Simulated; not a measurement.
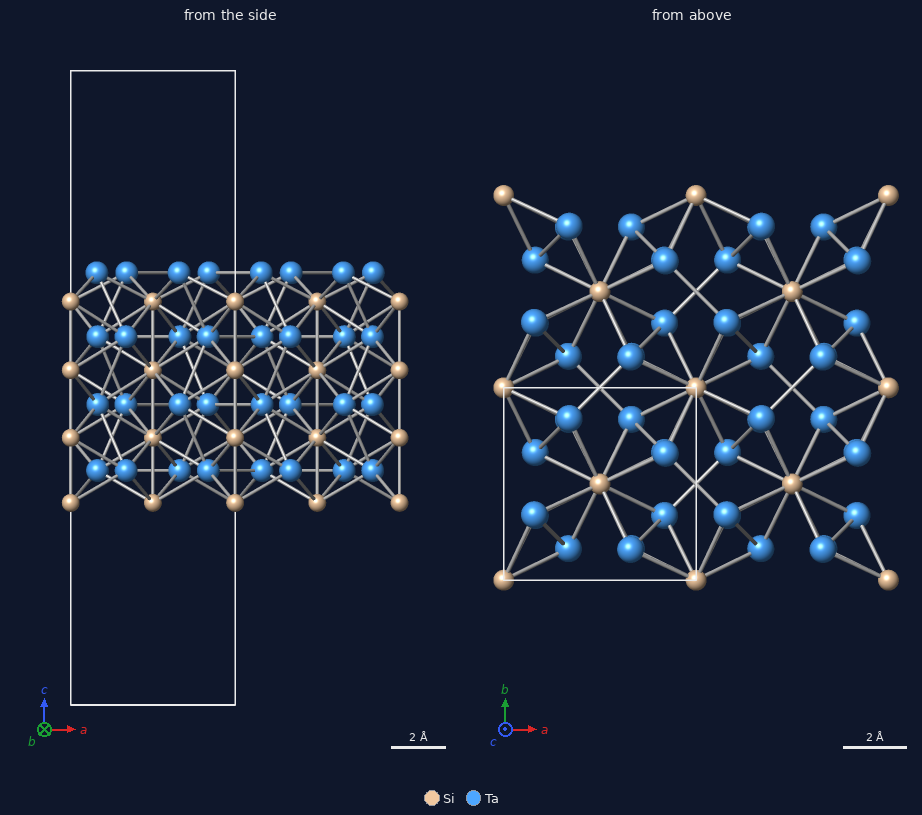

A ball-and-stick picture of a periodic slab, seen from the side and from above. The surface normal points up in side views; the box is the simulation cell. 2×2 cells are drawn in the plane, with atoms at the edges repeated.

The cell holds 16 Ta, 8 Si. The slab was cut from bulk Ta2Si (I4/mcm).

Question: What do the upper and lower surfaces expose?

Answer: The top face ends in Ta, the bottom face in Si. The faces differ, so the slab can carry a dipole.

Question: Read the thickness off the scale bar.

Answer: About 9 Å from the lowest to the highest atom, with about 15 Å of vacuum to the next image.

Question: Go down through the slab and list the planes.

Answer: Eight planes: Ta / Si / Ta / Si / Ta / Si / Ta / Si.

Question: Which (hkl) is this?

Answer: (0 0 1).

Results below were computed with an electronic-structure code, DFT PBE, scalar-relativistic, plane waves, PAW; the settings were a kinetic-energy cutoff of 420 eV, 6×6×1 k-mesh, Gaussian smearing of 0.1 eV, no spin polarisation.

Question: What work functions does the calculation give?

Answer: 4.52 eV at the top and 4.42 eV at the bottom.

The structure comes from a structure based on an entry of the Materials Project, from which, or from its relaxed cell, a slab was cut. The atoms were relaxed in a fixed cell with DFT PBE, scalar-relativistic, plane waves, PAW.

The PBE relaxation behind this (24 atoms in its input) took 3.2 min on 8 threads of Intel Xeon at 2.5 GHz (Skylake/Cascade Lake), with a peak memory of 4.4 GiB. Command: `dft run input.yaml --threads 8 --pin off --max-ram 15360MiB --backend cpu --events-out ev --progress --plain --runs-dir out`. The host was shared with other jobs. The program was a development build.
